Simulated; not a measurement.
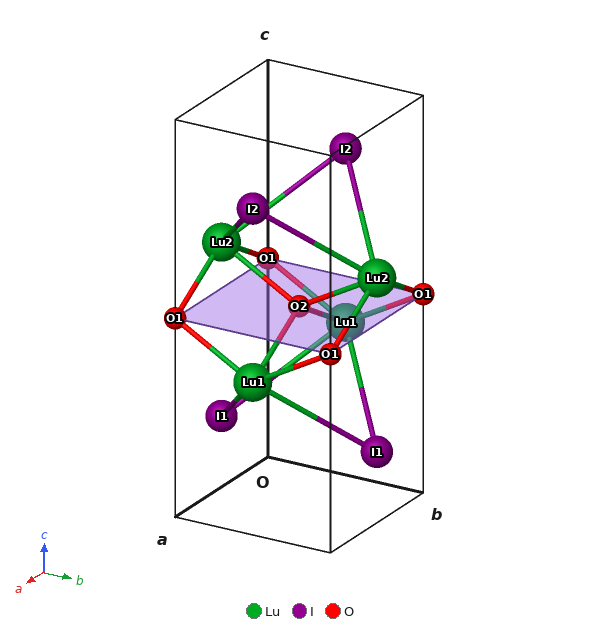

For LuIO, coordinates from a relaxation with DFT, r2SCAN+rVV10, plane waves, PAW: the shaded plane is a symmetry element of the crystal. The drawing is computed from the coordinates (standard cell, symmetry found to 0.002 Å).

a = 3.843 Å, b = 3.843 Å, c = 9.152 Å, α = 90.00°, β = 90.00°, γ = 90.00°.

| atom | x | y | z |
| --- | --- | --- | --- |
| Lu1 | 0.0000 | 0.5000 | 0.3839 |
| Lu2 | 0.5000 | 0.0000 | 0.6161 |
| I1 | 0.5000 | 0.0000 | 0.1787 |
| I2 | 0.0000 | 0.5000 | 0.8213 |
| O1 | 0.0000 | 0.0000 | 0.5000 |
| O2 | 0.5000 | 0.5000 | 0.5000 |

**Is it a mirror or a glide plane, and what is the operation?**

It is a glide plane with glide vector (1/2, 1/2, 0), parallel to (0 0 1), through (1/2, 1/2, 1/2): x, y, z → x+1/2, y+1/2, −z+1.

**Onto which atom does it carry each atom (up to whole multiples of a, b and c)?**

Lu1 → Lu2, Lu2 → Lu1, I1 → I2, I2 → I1, O1 → O2, O2 → O1.
